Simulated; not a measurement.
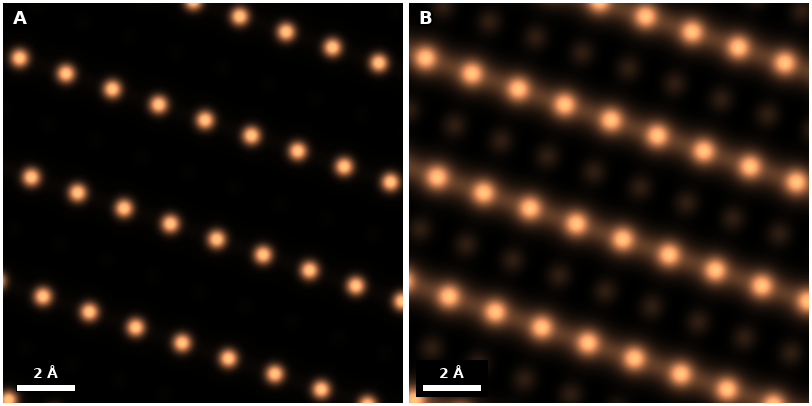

Two simulated images of the same area of WO3 (Pm-3m, No. 221) along [210], with a probe of 0.50 Å. One is incoherent Z contrast (Z^1.8 per atom), the other the projected potential of neutral atoms blurred by the probe (iDPC-like, thin sample). Brightness is counted from the darkest point of the image. Model: a calculation's starting geometry.

### Which panel is which, and how can one tell?

A is the Z-contrast image and B the potential image. The columns of 1 O per repeat reach about 3 % of the brightest peak (1 W + 1 O) in A but about 22 % in B, mainly since the potential grows much more slowly with atomic number. The O columns show clearly in B alone.

The PBE single point behind this (4 atoms in its input) took 41 s on one thread of Arm Neoverse V2. The host was shared with other jobs. The program was a development build.
